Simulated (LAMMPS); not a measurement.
# Geometry relaxation of GaAs

GaAs (P6₃mc, 4 atoms in the cell), computed with classical potential GaAs.bop.table (style bop) (LAMMPS 22 Jul 2025 update 4).

The structure derives from a Materials Project entry. The geometry comes from this level: r2SCAN.

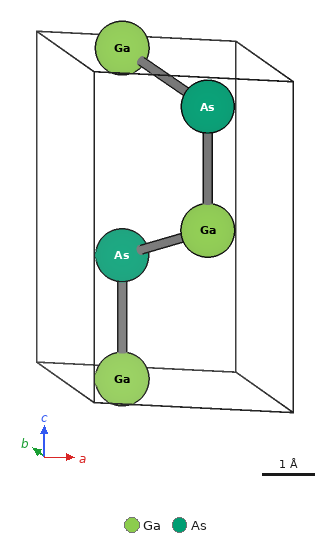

Fig. 1: The starting structure (ball-and-stick view of the cell of the calculation, seen slightly off an axis). Near neighbours in the crystal (not all of them lie inside the picture): Ga has 4 As at 2.45 to 2.46 Å; As has 4 Ga at 2.45 to 2.46 Å.

**Input**
```
units metal
boundary p p p
atom_style atomic
read_data data.lmp
pair_style bop
pair_coeff * * GaAs.bop.table Ga As
comm_modify cutoff 15.0
thermo_style custom step pe press pxx pyy pzz pyz pxz pxy vol fmax
thermo_modify format float %.8f
dump 1 all custom 10 dump.lmp id type x y z fx fy fz
dump_modify 1 sort id format float %.8f
thermo 10
fix 1 all box/relax tri 0.0 vmax 0.001
min_style cg
minimize 0.0 1.0e-6 400 4000
minimize 0.0 1.0e-6 400 4000
unfix 1
undump 1
write_dump all custom end.lmp id type x y z modify sort id format float %.8f
run 0
```

**File data.lmp**
```
crystal

4 atoms
2 atom types

0.0 3.99490894 xlo xhi
0.0 3.45969263 ylo yhi
0.0 6.58303313 zlo zhi
-1.99745447 0.00000000 -0.00000000 xy xz yz

Masses

1 69.7230
2 74.9216

Atoms

1 1 -0.00000000 2.30646175 0.00030594
2 1 1.99745447 1.15323088 3.29182250
3 2 -0.00000000 2.30646175 2.46174845
4 2 1.99745447 1.15323088 5.75326502
```

Hardware: 1 thread of Arm Neoverse V1, 24 GiB of memory available, shared host.

Launch command:
```bash
lmp -in in.lmp -log none -nocite
```

**The program's output**
```
using 1 OpenMP thread(s) per MPI task
Reading data file ...
  triclinic box = (0 0 0) to (3.9949089 3.4596926 6.5830331) with tilt (-1.9974545 0 -0)
WARNING: Triclinic box skew is large. LAMMPS will run inefficiently. (src/src/domain.cpp:221)
  1 by 1 by 1 MPI processor grid
  reading atoms ...
  4 atoms
  read_data CPU = 0.000 seconds
Neighbor list info ...
  max neighbors/atom: 2000, page size: 100000
  master list distance cutoff = 5.7
  ghost atom cutoff = 15
  binsize = 2.85, bins = 3 2 3
  1 neighbor lists, perpetual/occasional/extra = 1 0 0
  (1) pair bop, perpetual
      attributes: full, newton on, ghost
      pair build: full/bin/ghost
      stencil: full/ghost/bin/3d
      bin: standard
Setting up cg style minimization ...
  Unit style    : metal
  Current step  : 0
WARNING: Energy due to 6 extra global DOFs will be included in minimizer energies
 (src/src/min.cpp:222)
Per MPI rank memory allocation (min/avg/max) = 7.244 | 7.244 | 7.244 Mbytes
   Step         PotEng         Press           Pxx            Pyy            Pzz            Pyz            Pxz            Pxy           Volume          Fmax
         0  -13.47665974 -1058.96865056 1994.56278016 1994.55846618 -7166.02719803 0.00000000 0.00000000 0.00000000 90.98513454 0.00954171
        10  -13.47820362 -8.17173965 -0.75083789 -1.37320805 -22.39117302 -0.00000003 0.00000000 -31.54204758 90.85716312 0.00034168
        20  -13.47820368 -0.00664952 0.03750469 0.04836921 -0.10582246 0.00000002 0.00000000 0.03764258 90.85618365 0.00000390
        27  -13.47820368 0.00106228 0.00452903 -0.00183992 0.00049772 0.00000002 0.00000000 -0.00269968 90.85618273 0.00000019
Loop time of 0.021302 on 1 procs for 27 steps with 4 atoms

99.1% CPU use with 1 MPI tasks x 1 OpenMP threads

Minimization stats:
  Stopping criterion = force tolerance
  Energy initial, next-to-last, final =
     -13.4766597412557  -13.4782036794935  -13.4782036794936
  Force two-norm initial, final = 0.43775547 4.6249222e-07
  Force max component initial, final = 0.40694764 2.5617898e-07
  Final line search alpha, max atom move = 1 2.5617898e-07
  Iterations, force evaluations = 27 48

MPI task timing breakdown:
Section |  min time  |  avg time  |  max time  |%varavg| %total
---------------------------------------------------------------
Pair    | 0.019723   | 0.019723   | 0.019723   |   0.0 | 92.59
Neigh   | 0          | 0          | 0          |   0.0 |  0.00
Comm    | 0.00036917 | 0.00036917 | 0.00036917 |   0.0 |  1.73
Output  | 0.00016169 | 0.00016169 | 0.00016169 |   0.0 |  0.76
Modify  | 0          | 0          | 0          |   0.0 |  0.00
Other   |            | 0.001048   |            |       |  4.92

Nlocal:              4 ave           4 max           4 min
Histogram: 1 0 0 0 0 0 0 0 0 0
Nghost:           2196 ave        2196 max        2196 min
Histogram: 1 0 0 0 0 0 0 0 0 0
Neighs:              0 ave           0 max           0 min
Histogram: 1 0 0 0 0 0 0 0 0 0
FullNghs:          116 ave         116 max         116 min
Histogram: 1 0 0 0 0 0 0 0 0 0

Total # of neighbors = 116
Ave neighs/atom = 29
Neighbor list builds = 0
Dangerous builds = 0
Setting up cg style minimization ...
  Unit style    : metal
  Current step  : 27
WARNING: Energy due to 6 extra global DOFs will be included in minimizer energies
 (src/src/min.cpp:222)
Per MPI rank memory allocation (min/avg/max) = 8.494 | 8.494 | 8.494 Mbytes
   Step         PotEng         Press           Pxx            Pyy            Pzz            Pyz            Pxz            Pxy           Volume          Fmax
        27  -13.47820368 0.00106228 0.00452903 -0.00183992 0.00049772 0.00000002 0.00000000 -0.00269968 90.85618273 0.00000019
        28  -13.47820368 -0.00201523 -0.00401071 0.00083769 -0.00287267 0.00000001 0.00000000 -0.00088843 90.85618310 0.00000013
Loop time of 0.00110119 on 1 procs for 1 steps with 4 atoms

0.0% CPU use with 1 MPI tasks x 1 OpenMP threads

Minimization stats:
  Stopping criterion = force tolerance
  Energy initial, next-to-last, final =
     -13.4782036794936  -13.4782036794936  -13.4782036794936
  Force two-norm initial, final = 4.6307444e-07 3.755576e-07
  Force max component initial, final = 2.5683238e-07 2.2743946e-07
  Final line search alpha, max atom move = 1 2.2743946e-07
  Iterations, force evaluations = 1 2

MPI task timing breakdown:
Section |  min time  |  avg time  |  max time  |%varavg| %total
---------------------------------------------------------------
Pair    | 0.00098624 | 0.00098624 | 0.00098624 |   0.0 | 89.56
Neigh   | 0          | 0          | 0          |   0.0 |  0.00
Comm    | 1.9045e-05 | 1.9045e-05 | 1.9045e-05 |   0.0 |  1.73
Output  | 0          | 0          | 0          |   0.0 |  0.00
Modify  | 0          | 0          | 0          |   0.0 |  0.00
Other   |            | 9.59e-05   |            |       |  8.71

Nlocal:              4 ave           4 max           4 min
Histogram: 1 0 0 0 0 0 0 0 0 0
Nghost:           1778 ave        1778 max        1778 min
Histogram: 1 0 0 0 0 0 0 0 0 0
Neighs:              0 ave           0 max           0 min
Histogram: 1 0 0 0 0 0 0 0 0 0
FullNghs:          116 ave         116 max         116 min
Histogram: 1 0 0 0 0 0 0 0 0 0

Total # of neighbors = 116
Ave neighs/atom = 29
Neighbor list builds = 0
Dangerous builds = 0
WARNING: No fixes with time integration, atoms won't move
Setting up Verlet run ...
  Unit style    : metal
  Current step  : 28
  Time step     : 0.001
Per MPI rank memory allocation (min/avg/max) = 6.119 | 6.119 | 6.119 Mbytes
   Step         PotEng         Press           Pxx            Pyy            Pzz            Pyz            Pxz            Pxy           Volume          Fmax
        28  -13.47820368 -0.00201523 -0.00401071 0.00083769 -0.00287267 0.00000001 0.00000000 -0.00088843 90.85618310 0.00000013
Loop time of 1.519e-06 on 1 procs for 0 steps with 4 atoms

0.0% CPU use with 1 MPI tasks x 1 OpenMP threads

MPI task timing breakdown:
Section |  min time  |  avg time  |  max time  |%varavg| %total
---------------------------------------------------------------
Pair    | 0          | 0          | 0          |   0.0 |  0.00
Neigh   | 0          | 0          | 0          |   0.0 |  0.00
Comm    | 0          | 0          | 0          |   0.0 |  0.00
Output  | 0          | 0          | 0          |   0.0 |  0.00
Modify  | 0          | 0          | 0          |   0.0 |  0.00
Other   |            | 1.519e-06  |            |       |100.00

Nlocal:              4 ave           4 max           4 min
Histogram: 1 0 0 0 0 0 0 0 0 0
Nghost:           1778 ave        1778 max        1778 min
Histogram: 1 0 0 0 0 0 0 0 0 0
Neighs:              0 ave           0 max           0 min
Histogram: 1 0 0 0 0 0 0 0 0 0
FullNghs:          116 ave         116 max         116 min
Histogram: 1 0 0 0 0 0 0 0 0 0

Total # of neighbors = 116
Ave neighs/atom = 29
Neighbor list builds = 0
Dangerous builds = 0
```

**Trajectory as extended XYZ (Å, eV, eV/Å), 5 frames, from step=0 to step=28**
```
4
Lattice="3.9949 0.0000 0.0000 -1.9975 3.4597 0.0000 0.0000 0.0000 6.5830" Properties=species:S:1:pos:R:3:forces:R:3 step=0 energy=-13.47666 pressure_GPa=-0.11
Ga    0.0000    2.3065    0.0003    0.0000   0.0000   0.0095
Ga    1.9975    1.1532    3.2918    0.0000   0.0000   0.0095
As    0.0000    2.3065    2.4617    0.0000   0.0000  -0.0095
As    1.9975    1.1532    5.7533    0.0000   0.0000  -0.0095
4
Lattice="4.0051 0.0000 0.0000 -2.0024 3.4685 0.0000 0.0000 0.0000 6.5404" Properties=species:S:1:pos:R:3:forces:R:3 step=10 energy=-13.47820 pressure_GPa=-0.00
Ga   -0.0050    2.3079    0.0181   -0.0003   0.0000   0.0002
Ga    1.9975    1.1518    3.2882    0.0003   0.0000   0.0002
As   -0.0050    2.3079    2.4707   -0.0003   0.0000  -0.0002
As    1.9975    1.1518    5.7409    0.0003   0.0000  -0.0002
4
Lattice="4.0051 0.0000 0.0000 -2.0025 3.4685 0.0000 0.0000 0.0000 6.5403" Properties=species:S:1:pos:R:3:forces:R:3 step=20 energy=-13.47820 pressure_GPa=-0.00
Ga   -0.0051    2.3079    0.0181    0.0000   0.0000   0.0000
Ga    1.9975    1.1518    3.2882    0.0000   0.0000   0.0000
As   -0.0051    2.3079    2.4707    0.0000   0.0000   0.0000
As    1.9975    1.1518    5.7409    0.0000   0.0000   0.0000
4
Lattice="4.0051 0.0000 0.0000 -2.0025 3.4685 0.0000 0.0000 0.0000 6.5403" Properties=species:S:1:pos:R:3:forces:R:3 step=27 energy=-13.47820 pressure_GPa=0.00
Ga   -0.0051    2.3079    0.0181    0.0000   0.0000   0.0000
Ga    1.9975    1.1518    3.2882    0.0000   0.0000   0.0000
As   -0.0051    2.3079    2.4707    0.0000   0.0000   0.0000
As    1.9975    1.1518    5.7409    0.0000   0.0000   0.0000
4
Lattice="4.0051 0.0000 0.0000 -2.0025 3.4685 0.0000 0.0000 0.0000 6.5403" Properties=species:S:1:pos:R:3:forces:R:3 step=28 energy=-13.47820 pressure_GPa=-0.00
Ga   -0.0051    2.3079    6.5584    0.0000   0.0000   0.0000
Ga    1.9975    1.1518    3.2882    0.0000   0.0000   0.0000
As   -0.0051    2.3079    2.4707    0.0000   0.0000   0.0000
As    1.9975    1.1518    5.7409    0.0000   0.0000   0.0000
```

**Key numbers**

```json
{"quantity": "outcome", "value": "converged"}
{"quantity": "space group (tolerance 0.01 Å)", "value": "P6₃mc (186)"}
{"quantity": "potential energy", "value": "−13.4782 eV"}
{"quantity": "pressure", "value": "0.00 GPa"}
{"quantity": "final volume", "value": "90.86 Å³"}
{"quantity": "final cell", "value": "a = 4.005 Å, b = 4.005 Å, c = 6.540 Å, α = 90.00°, β = 90.00°, γ = 120.00°"}
{"quantity": "peak memory", "value": "0.032 GiB"}
```

Cost: the LAMMPS run behind this (4 atoms in its input) needed 0.15 s (wall time) on one thread of Arm Neoverse V1. The machine was shared, so the time is rough.
